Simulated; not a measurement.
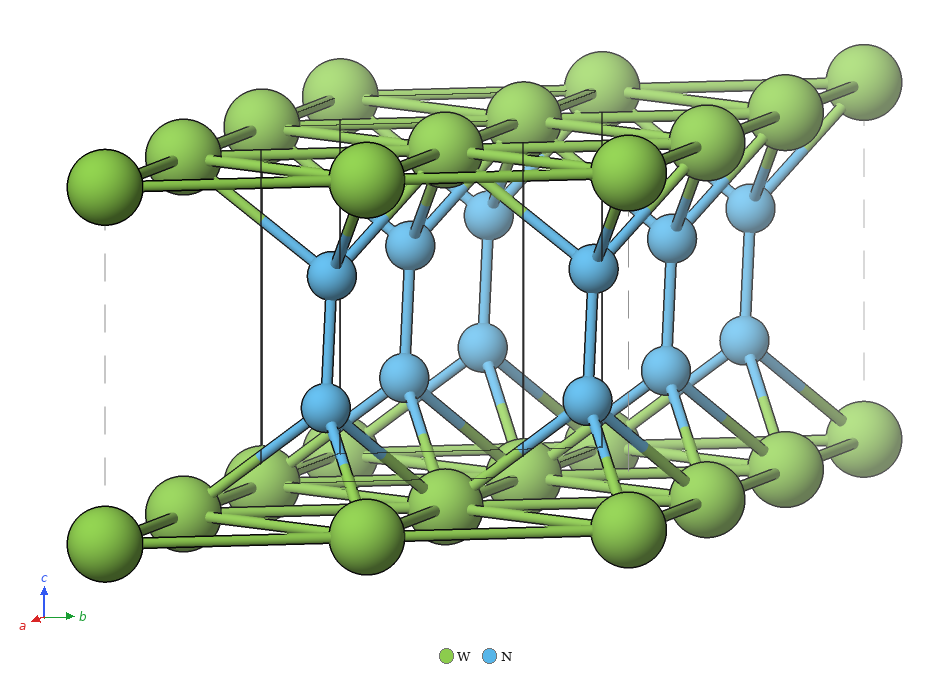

Drawn in the ball-and-stick manner and seen slightly off an axis. A block of 3×2×1 cells is shown, with one unit cell in solid outline.

WN2, a = 2.92 Å, b = 2.92 Å, c = 3.90 Å, α = 90.00°, β = 90.00°, γ = 120.00°.

Computational set-up: DFT PBE, scalar-relativistic, plane waves, PAW, plane-wave cutoff 420 eV, a 12×12×8 sampling of the Brillouin zone, Gaussian smearing of 0.02 eV, no spin polarisation.

### Is the electronic structure metallic or gapped?

A semiconductor at this level, with a gap of 0.65 eV on the k-mesh (the true edges may lie between mesh points, so the gap can be somewhat smaller).

### Give the pressure and its sign.

The computed pressure is 7.0 GPa (compressed: it would expand). The stress isn't hydrostatic: its largest component is 12.4 GPa in size.

The structure comes from a structure listed in the Materials Project. The cell was then strained or its atoms displaced on purpose. The program was used for an electronic-structure calculation on it.

At this level of theory the cell isn't at rest (compressed, at 7 GPa and force components up to 3.8 eV/Å), so its distances can differ from those at equilibrium, the more so the softer the solid.

Time and hardware: the PBE single point behind this (3 atoms in its input) took 43 s of wall time on one thread (processor not recorded). Launch command: `dft run input.yaml --threads 1 --pin off --max-ram 1331MiB --backend cpu --events-out ev --progress --plain --runs-dir out`. The program was a development build.
